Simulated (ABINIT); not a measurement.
Geometry relaxation, with input and output: HfB₂

- system: HfB₂ (P6/mmm, 3 atoms in the cell)
- method: Kohn-Sham DFT of a periodic cell, PBE, JTH PAW PBE v2.0, no spin polarisation (ABINIT 10.8.3)

The structure derives from an entry of the Crystallography Open Database. The geometry was changed: uniaxial strain of -1 %.

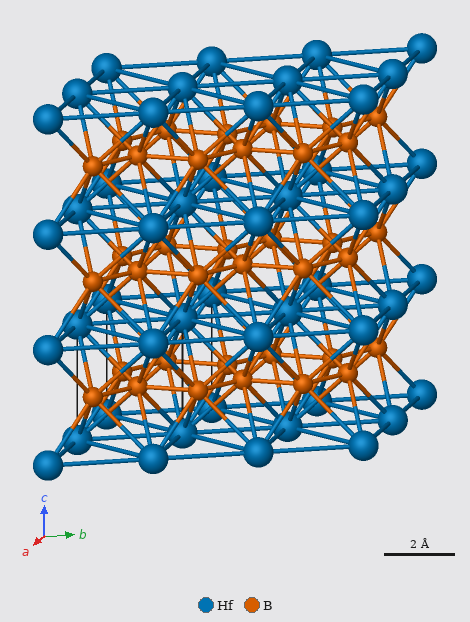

*The input geometry (ball-and-stick view of the cell of the calculation, repeated 2 × 3 × 3, seen slightly off an axis). An atom can appear more than once, as a periodic image.*

Near neighbours in the periodic cell (some may lie outside the picture): Hf has 12 B at 2.50 Å and 6 Hf at 3.14 Å; B has 3 B at 1.81 Å and 6 Hf at 2.50 Å.

Input:
```
pp_dirpath "./"
pseudos "Hf.GGA_PBE-JTH.xml, B.GGA_PBE-JTH.xml"

acell 3*1.0
rprim
     5.9337400313     0.0000000000     0.0000000000
    -2.9668700157     5.1387696066     0.0000000000
     0.0000000000     0.0000000000     6.5104844446
ntypat 2
znucl 72 5
natom 3
typat 1 2 2
xred
     0.0000000000     0.0000000000     0.0000000000
     0.6666666667     0.3333333333     0.5000000000
     0.3333333333     0.6666666667     0.5000000000
chkprim 0
chksymtnons 0
tolsym 1.0e-6

ecut 517.016339 eV
pawecutdg 38.0
pawxcdev 0
pawovlp -1

kptopt 1
ngkpt 6 6 5
nshiftk 1
shiftk 0.0 0.0 0.0

ixc 11

nband 13
occopt 3
tsmear 0.05 eV

nstep 100
tolvrs 1.0e-9

iomode 3
prtwf 0
prtden 0
prteig 0
prtebands 0
enunit 2

ionmov 3
ntime 60
tolmxf 0.0001
```

Command:
```bash
abinit run.abi > log 2>&1
```

What the program printed:
```
.Version 10.8.3 of ABINIT
 Symmetries : space group P6/m m m (#191); Bravais hP (primitive hexag.)
================================================================================
 Values of the parameters that define the memory need of the present run
     intxc =       0    ionmov =       3      iscf =      17    lmnmax =      18
     lnmax =       6     mgfft =      27  mpssoang =       3    mqgrid =    3001
     natom =       3  nloc_mem =       2    nspden =       1   nspinor =       1
    nsppol =       1      nsym =      24    n1xccc =       1    ntypat =       2
    occopt =       3   xclevel =       2
       mpw =         801          nfft =       15552          nkpt =          21
 PAW method is used; the additional fine FFT grid is defined by:
   mgfftf=        40    nfftf =     51840
================================================================================
================================================================================

--------------------------------------------------------------------------------
------------- Echo of variables that govern the present computation ------------
--------------------------------------------------------------------------------
 -outvars: echo values of preprocessed input variables --------
            acell      1.0000000000E+00  1.0000000000E+00  1.0000000000E+00 Bohr
              amu      1.78490000E+02  1.08110000E+01
          chkprim           0
      chksymtnons           0
             ecut      1.90000000E+01 Hartree
           enunit           2
           ionmov           3
              ixc          11
         kptrlatt        6    0    0      0    6    0      0    0    5
          kptrlen      3.25524222E+01
            natom           3
            nband          13
            ngfft          24      24      27
          ngfftdg          36      36      40
             nkpt          21
            nstep         100
             nsym          24
            ntime          60
           ntypat           2
           occopt           3
        pawecutdg      3.80000000E+01 Hartree
          pawovlp     -1.0000000000E+00
         pawxcdev           0
           prtden           0
        prtebands           0
           prteig           0
            prtwf           0
            rprim      5.9337400313E+00  0.0000000000E+00  0.0000000000E+00
                      -2.9668700157E+00  5.1387696066E+00  0.0000000000E+00
                       0.0000000000E+00  0.0000000000E+00  6.5104844446E+00
          spgroup         191
           tolmxf      1.00000000E-04
           tolsym      1.00000000E-06
           tolvrs      1.00000000E-09
           tsmear      1.83746611E-03 Hartree
            typat      1  2  2
           useylm           1
           xangst      0.0000000000E+00  0.0000000000E+00  0.0000000000E+00
                       1.5699999989E+00  9.0643992202E-01  1.7225999988E+00
                      -1.7639296020E-11  1.8128798440E+00  1.7225999988E+00
            xcart      0.0000000000E+00  0.0000000000E+00  0.0000000000E+00
                       2.9668700156E+00  1.7129232022E+00  3.2552422223E+00
                      -3.3333438531E-11  3.4258464044E+00  3.2552422223E+00
             xred      0.0000000000E+00  0.0000000000E+00  0.0000000000E+00
                       6.6666666667E-01  3.3333333333E-01  5.0000000000E-01
                       3.3333333333E-01  6.6666666667E-01  5.0000000000E-01
            znucl       72.00000    5.00000

================================================================================

 chkinp: Checking input parameters for consistency.

================================================================================
== DATASET  1 ==================================================================

--- !DatasetInfo
iteration_state: {dtset: 1, }
dimensions: {natom: 3, nkpt: 21, mband: 13, nsppol: 1, nspinor: 1, nspden: 1, mpw: 801, }
cutoff_energies: {ecut:  19.0, pawecutdg:  38.0, }
electrons: {nelect:   1.80000000E+01, charge:   0.00000000E+00, occopt:   3.00000000E+00, tsmear:   1.83746611E-03, }
meta: {optdriver: 0, ionmov: 3, optcell: 0, iscf: 17, paral_kgb: 0, }
...

 Exchange-correlation functional for the present dataset will be:
  GGA: Perdew-Burke-Ernzerhof functional - ixc=11
  J.P.Perdew, K.Burke, M.Ernzerhof, PRL 77, 3865 (1996)

 Real(R)+Recip(G) space primitive vectors, cartesian coordinates (Bohr,Bohr^-1):
 R(1)=  5.9337400  0.0000000  0.0000000  G(1)=  0.1685278  0.0972996  0.0000000
 R(2)= -2.9668700  5.1387696  0.0000000  G(2)=  0.0000000  0.1945991  0.0000000
 R(3)=  0.0000000  0.0000000  6.5104844  G(3)=  0.0000000  0.0000000  0.1535984
 Unit cell volume ucvol=  1.9851849E+02 bohr^3
 Angles (23,13,12)=  9.00000000E+01  9.00000000E+01  1.20000000E+02 degrees

 Coarse grid specifications (used for wave-functions):

 getcut: wavevector=  0.0000  0.0000  0.0000  ngfft=  24  24  27
         ecut(hartree)=     19.000   => boxcut(ratio)=   2.03525

 Fine grid specifications (used for densities):

 getcut: wavevector=  0.0000  0.0000  0.0000  ngfft=  36  36  40
         ecut(hartree)=     38.000   => boxcut(ratio)=   2.18634

--- Pseudopotential description ------------------------------------------------
- pspini: atom type   1  psp file is ./Hf.GGA_PBE-JTH.xml
 Pseudopotential format is: paw10
 basis_size (lnmax)=  6 (lmn_size= 18), orbitals=   0   0   1   1   2   2
 Spheres core radius: rc_sph= 2.41119446
 Shapefunction is SIN type: shapef(r)=[sin(pi*r/rshp)/(pi*r/rshp)]**2
 Radius for shape functions =  2.41119446
 Compensation charge density is not taken into account in XC energy/potential

- pspini: atom type   2  psp file is ./B.GGA_PBE-JTH.xml
 Pseudopotential format is: paw10
 basis_size (lnmax)=  4 (lmn_size=  8), orbitals=   0   0   1   1
 Spheres core radius: rc_sph= 1.70616958
 Shapefunction is SIN type: shapef(r)=[sin(pi*r/rshp)/(pi*r/rshp)]**2
 Radius for shape functions =  1.40269776
 Compensation charge density is not taken into account in XC energy/potential

   1.82194203E+03                                ecore*ucvol(ha*bohr**3)
--------------------------------------------------------------------------------

================================================================================

=== [ionmov= 3] Broyden-Fletcher-Goldfarb-Shanno method (forces,Tot energy)
================================================================================

--- Iteration: ( 1/60) Internal Cycle: (1/1)
--------------------------------------------------------------------------------

---SELF-CONSISTENT-FIELD CONVERGENCE--------------------------------------------

--- !BeginCycle
iteration_state: {dtset: 1, itime: 1, icycle: 1, }
solver: {iscf: 17, nstep: 100, nline: 4, wfoptalg: 10, }
tolerances: {tolvrs: 1.00E-09, }
...

     iter   Etot(hartree)      deltaE(h)  residm     nres2
 ETOT  1  -55.312855741879    -5.531E+01 2.721E+00 6.282E+00
 ETOT  2  -55.869585408261    -5.567E-01 8.986E-02 3.066E-01
 ETOT  3  -55.868815449400     7.700E-04 1.826E-02 3.293E-02
 ETOT  4  -55.868900674657    -8.523E-05 6.547E-03 1.371E-03
 ETOT  5  -55.868902445057    -1.770E-06 4.943E-03 2.501E-05
 ETOT  6  -55.868902435712     9.345E-09 3.148E-03 2.703E-06
 ETOT  7  -55.868902431971     3.740E-09 1.731E-03 8.232E-08
 ETOT  8  -55.868902432899    -9.273E-10 1.453E-03 1.909E-08
 ETOT  9  -55.868902432869     2.976E-11 6.303E-04 1.740E-10

 At SCF step    9       nres2   =  1.74E-10 < tolvrs=  1.00E-09 =>converged.

 Cartesian components of stress tensor (hartree/bohr^3)
  sigma(1 1)= -1.12653696E-04  sigma(3 2)=  0.00000000E+00
  sigma(2 2)= -1.12653697E-04  sigma(3 1)=  0.00000000E+00
  sigma(3 3)= -1.67109323E-04  sigma(2 1)=  4.48713923E-13

--- !ResultsGS
iteration_state: {dtset: 1, itime: 1, icycle: 1, }
comment   : Summary of ground state results
lattice_vectors:
- [  5.9337400,   0.0000000,   0.0000000, ]
- [ -2.9668700,   5.1387696,   0.0000000, ]
- [  0.0000000,   0.0000000,   6.5104844, ]
lattice_lengths: [   5.93374,    5.93374,    6.51048, ]
lattice_angles: [ 90.000,  90.000, 120.000, ] # degrees, (23, 13, 12)
lattice_volume:   1.9851849E+02
convergence: {deltae:  2.976E-11, res2:  1.740E-10, residm:  6.303E-04, diffor: null, }
etotal    :  -5.58689024E+01
entropy   :   0.00000000E+00
fermie    :   1.05506170E-01
cartesian_stress_tensor: # hartree/bohr^3
- [ -1.12653696E-04,   4.48713923E-13,   0.00000000E+00, ]
- [  4.48713923E-13,  -1.12653697E-04,   0.00000000E+00, ]
- [  0.00000000E+00,   0.00000000E+00,  -1.67109323E-04, ]
pressure_GPa:   3.8484E+00
xred      :
- [  0.0000E+00,   0.0000E+00,   0.0000E+00, Hf]
- [  6.6667E-01,   3.3333E-01,   5.0000E-01,  B]
- [  3.3333E-01,   6.6667E-01,   5.0000E-01,  B]
cartesian_forces: # hartree/bohr
- [  1.03992512E-29,   6.00401047E-30,  -0.00000000E+00, ]
- [ -1.65442632E-29,  -9.55183484E-30,  -0.00000000E+00, ]
- [  6.14501206E-30,   3.54782437E-30,  -0.00000000E+00, ]
force_length_stats: {min:   7.09564874E-30, max:   1.91036697E-29, mean:   1.27357798E-29, }
...

 Integrated electronic density in atomic spheres:
 ------------------------------------------------
 Atom  Sphere_radius  Integrated_density
    1        2.41119          9.71556118
    2        1.70617          1.86244159
    3        1.70617          1.86244159

---OUTPUT-----------------------------------------------------------------------

 Cartesian coordinates (xcart) [bohr]
  0.00000000000000E+00  0.00000000000000E+00  0.00000000000000E+00
  2.96687001563333E+00  1.71292320220000E+00  3.25524222230000E+00
 -3.33334385312582E-11  3.42584640440000E+00  3.25524222230000E+00
 Reduced coordinates (xred)
  0.00000000000000E+00  0.00000000000000E+00  0.00000000000000E+00
  6.66666666666666E-01  3.33333333333333E-01  5.00000000000000E-01
  3.33333333333333E-01  6.66666666666666E-01  5.00000000000000E-01
 Cartesian forces (fcart) [Ha/bohr]; max,rms= 1.65443E-29 7.88452E-30 (free atoms)
  1.03992511814007E-29  6.00401046900491E-30 -0.00000000000000E+00
 -1.65442632431375E-29 -9.55183483705327E-30 -0.00000000000000E+00
  6.14501206173680E-30  3.54782436804836E-30 -0.00000000000000E+00
 Gradient of E wrt nuclear positions in reduced coordinates (gred)
 -6.17064530306214E-29  5.20080776219630E-45 -0.00000000000000E+00
  9.81693570941703E-29  1.35612318268386E-44  0.00000000000000E+00
 -3.64629040635490E-29  4.28974757814052E-45 -0.00000000000000E+00
 Total energy (etotal) [Ha]= -5.58689024328690E+01

 At Broyd/MD step   1, gradients are converged :
  max grad (force/stress) = 1.6544E-29 < tolmxf= 1.0000E-04 ha/bohr (free atoms)

================================================================================

 ----iterations are completed or convergence reached----

 Mean square residual over all n,k,spin=   80.087E-07; max=  63.032E-05
 reduced coordinates (array xred) for    3 atoms
       0.000000000000      0.000000000000      0.000000000000
       0.666666666667      0.333333333333      0.500000000000
       0.333333333333      0.666666666667      0.500000000000
 rms dE/dt=  5.3952E-29; max dE/dt=  1.5988E-28; dE/dt below (all hartree)
    1       0.000000000000      0.000000000000      0.000000000000
    2       0.000000000000      0.000000000000      0.000000000000
    3       0.000000000000      0.000000000000      0.000000000000

 cartesian coordinates (angstrom) at end:
    1      0.00000000000000     0.00000000000000     0.00000000000000
    2      1.56999999891948     0.90643992201629     1.72259999884177
    3     -0.00000000001764     1.81287984403258     1.72259999884177

 cartesian forces (hartree/bohr) at end:
    1      0.00000000000000     0.00000000000000    -0.00000000000000
    2     -0.00000000000000    -0.00000000000000    -0.00000000000000
    3      0.00000000000000     0.00000000000000    -0.00000000000000
 frms,max,avg= 7.8845206E-30 1.6544263E-29   0.000E+00  0.000E+00  0.000E+00 h/b

 cartesian forces (eV/Angstrom) at end:
    1      0.00000000000000     0.00000000000000    -0.00000000000000
    2     -0.00000000000000    -0.00000000000000    -0.00000000000000
    3      0.00000000000000     0.00000000000000    -0.00000000000000
 frms,max,avg= 4.0543835E-28 8.5074022E-28   0.000E+00  0.000E+00  0.000E+00 e/A
 length scales=  1.000000000000  1.000000000000  1.000000000000 bohr
              =  0.529177210544  0.529177210544  0.529177210544 angstroms
 Fermi (or HOMO) energy (hartree) =   0.10551   Average Vxc (hartree)=  -0.46737
 Eigenvalues (hartree) for nkpt=  21  k points:
 kpt#   1, nband= 13, wtk=  0.00556, kpt=  0.0000  0.0000  0.0000 (reduced coord)
  -2.14936   -1.00608   -0.98723   -0.98723   -0.39024    0.00718    0.00718    0.00793
   0.01795    0.26745    0.26760    0.29444    0.29875
      occupation numbers for kpt#   1
   2.00000    2.00000    2.00000    2.00000    2.00000    2.00000    2.00000    2.00000
   2.00000    0.00000    0.00000    0.00000    0.00000
 prteigrs : prtvol=0 or 1, do not print more k-points.

 Fermi (or HOMO) energy (eV) =   2.87097   Average Vxc (eV)= -12.71779
 Eigenvalues (   eV  ) for nkpt=  21  k points:
 kpt#   1, nband= 13, wtk=  0.00556, kpt=  0.0000  0.0000  0.0000 (reduced coord)
 -58.48696  -27.37671  -26.86398  -26.86398  -10.61907    0.19549    0.19549    0.21584
   0.48832    7.27770    7.28184    8.01219    8.12929
 prteigrs : prtvol=0 or 1, do not print more k-points.

--- !EnergyTerms
iteration_state     : {dtset: 1, itime: 1, icycle: 1, }
comment             : Components of total free energy in Hartree
kinetic             :  9.01433340391155E+00
hartree             :  5.65212213722303E+00
xc                  : -1.14124518716313E+01
Ewald energy        : -4.90166983396927E+01
psp_core            :  9.17769429713612E+00
local_psp           :  3.33391280835148E-01
PAW spherical_terms : -1.96171395465767E+01
internal            : -5.58687486387948E+01
'-kT*entropy'       : -1.56143665939257E-04
total_energy        : -5.58689047824607E+01
total_energy_eV     : -1.52027034717547E+03
...

--- !EnergyTermsDC
iteration_state     : {dtset: 1, itime: 1, icycle: 1, }
comment             : '"Double-counting" decomposition of free energy'
band_energy         : -1.12365104896949E+01
Ewald energy        : -4.90166983396927E+01
psp_core            :  9.17769429713612E+00
xc_dc               : -1.01522119408864E+01
PAW spherical_terms :  5.35898018393486E+00
internal            : -5.58687462892031E+01
'-kT*entropy'       : -1.56143665939257E-04
total_energy_dc     : -5.58689024328690E+01
total_energy_dc_eV  : -1.52027028323983E+03
...

--- !EnergyTermsWithPAWCore
iteration_state     : {dtset: 1, itime: 1, icycle: 1, }
comment             : 'Components of total free energy, including PAW core contributions'
Total energy        : -1.51282950517688E+04
Total energy DC     : -1.51282950494192E+04
Total energy (eV)   : -4.11661879896843E+05
Total energy DC (eV): -4.11661879832908E+05
...

 Cartesian components of stress tensor (hartree/bohr^3)
  sigma(1 1)= -1.12653696E-04  sigma(3 2)=  0.00000000E+00
  sigma(2 2)= -1.12653697E-04  sigma(3 1)=  0.00000000E+00
  sigma(3 3)= -1.67109323E-04  sigma(2 1)=  4.48713923E-13

-Cartesian components of stress tensor (GPa)         [Pressure=  3.8484E+00 GPa]
- sigma(1 1)= -3.31438616E+00  sigma(3 2)=  0.00000000E+00
- sigma(2 2)= -3.31438619E+00  sigma(3 1)=  0.00000000E+00
- sigma(3 3)= -4.91652602E+00  sigma(2 1)=  1.32016194E-08

== END DATASET(S) ==============================================================
================================================================================

 -outvars: echo values of variables after computation  --------
            acell      1.0000000000E+00  1.0000000000E+00  1.0000000000E+00 Bohr
           etotal     -5.5868902433E+01
            fcart      1.0399251181E-29  6.0040104690E-30 -0.0000000000E+00
                      -1.6544263243E-29 -9.5518348371E-30 -0.0000000000E+00
                       6.1450120617E-30  3.5478243680E-30 -0.0000000000E+00
            rprim      5.9337400313E+00  0.0000000000E+00  0.0000000000E+00
                      -2.9668700157E+00  5.1387696066E+00  0.0000000000E+00
                       0.0000000000E+00  0.0000000000E+00  6.5104844446E+00
           strten     -1.1265369595E-04 -1.1265369669E-04 -1.6710932295E-04
                       0.0000000000E+00  0.0000000000E+00  4.4871392273E-13
           xangst      0.0000000000E+00  0.0000000000E+00  0.0000000000E+00
                       1.5699999989E+00  9.0643992202E-01  1.7225999988E+00
                      -1.7639296020E-11  1.8128798440E+00  1.7225999988E+00
             xred      0.0000000000E+00  0.0000000000E+00  0.0000000000E+00
                       6.6666666667E-01  3.3333333333E-01  5.0000000000E-01
                       3.3333333333E-01  6.6666666667E-01  5.0000000000E-01
 Calculation completed.
```

Summary:

| quantity | value |
| --- | --- |
| outcome | converged |
| space group (tolerance 0.01 Å) | P6/mmm (191) |
| electrons treated | 18 |
| free energy | −1520.2703 eV |
| Fermi energy | 2.871 eV |
| gap on the k-point mesh | none (metallic) |
| pressure | 3.85 GPa |
| final volume | 29.42 Å³ |
| largest force (length of the vector) | under 0.001 eV/Å |
| hardware | 1 thread of Arm Neoverse V1, 24 GiB of memory available, shared host |
| wall time | 8.4 s |
| peak memory | 0.1 GiB |

Notes:

Spin–orbit coupling is left out, which matters for Hf.
